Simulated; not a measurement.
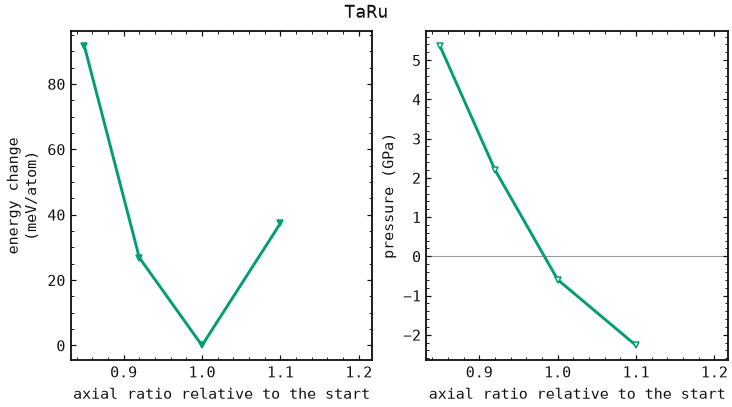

The plot gives the computed energy change and pressure against relative axial ratio for TaRu, space group Cmmm (No. 65).

Starting cell:
```yaml
crystal:
  lattice:
    - [1.65412, -2.34161, 0.00000]
    - [1.65412, 2.34161, 0.00000]
    - [0.00000, 0.00000, 4.16242]
  atoms:
    - { symbol: Ta, position: [0.50000, 0.50000, 0.50000] }
    - { symbol: Ru, position: [0.00000, 0.00000, 0.00000] }
```

Calculation: deformation of a crystal at fixed volume, lengths along the axis scaled against those across it, fractional coordinates fixed, by plane-wave density functional theory with PAW datasets, free energies less that of the undisturbed cell, pressure positive in compression; scalar-relativistic. Level: PBE, no spin polarisation.

- wave cutoff: 420 eV
- k mesh: 20×20×12
- occupations: Gaussian
- smearing width: 0.15 eV
- k shift: (0, 0, 0) (mesh steps)
- start: as given
- path: axial
- axis direction: (0, 0, 1) (Cartesian unit vector)

The point at relative axial ratio 1.20 is left out of the plot. What does the calculation give there?

```tsv
axial ratio relative to the start	energy change (meV/atom)	pressure (GPa)
1.20	153	-1.458
```

Caveats: reference crystal is not relaxed; the atomic fractions, and in a volume scan the shape, are frozen while scaling, which makes layered, chain and framework solids too stiff.

Cost: 5 of the runs behind this (PBE single point; inputs of 2 atoms) took 23 to 25 s of wall time each (median 24 s), on one thread (processor not recorded). Launch command: `dft run input.yaml --threads 1 --pin off --max-ram 1228MiB --backend cpu --events-out ev --progress --plain --runs-dir out`. The program was a development build.
